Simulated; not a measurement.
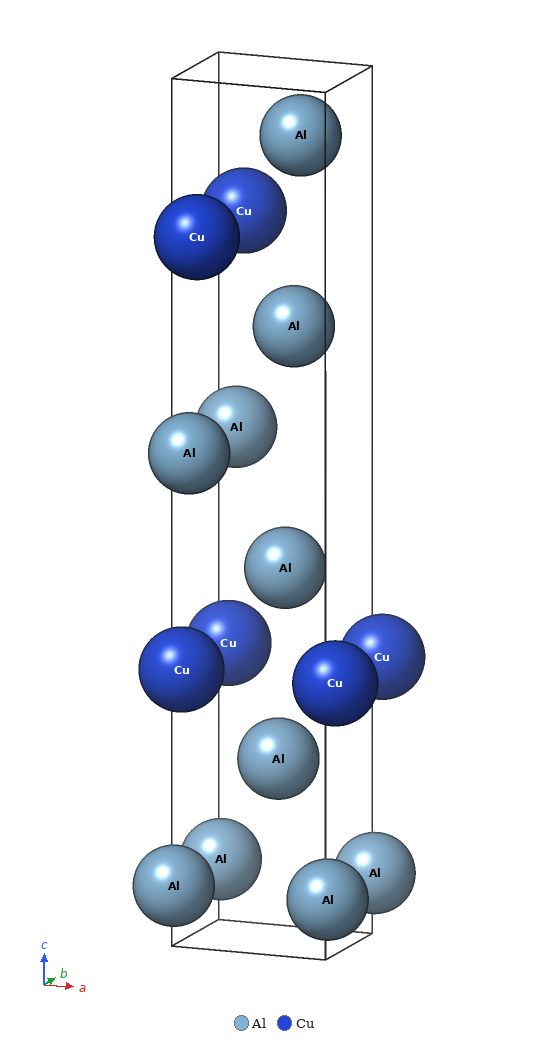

This spheres-only model is shown slightly off an axis. Lines trace the edges of the conventional unit cell.

The box has a = 2.78 Å, b = 2.78 Å, c = 15.22 Å, α = 90.00°, β = 92.09°, γ = 90.00°.

Q: Formula?

A: Al₃Cu. The cell holds 6 Al, 2 Cu, counting shared atoms by their share.

Q: Determine the space group.

A: Pm (No. 6).

The cell started as a structure listed in the Materials Project. The cell was then strained or its atoms displaced on purpose. It went into a calculation with the program.

Timing: the PBEsol single point behind this (8 atoms in its input) took 49 s on 2 threads of Arm Neoverse V2, with a peak memory of 0.88 GiB. The host was shared, so the time is rough. The program was a development build.
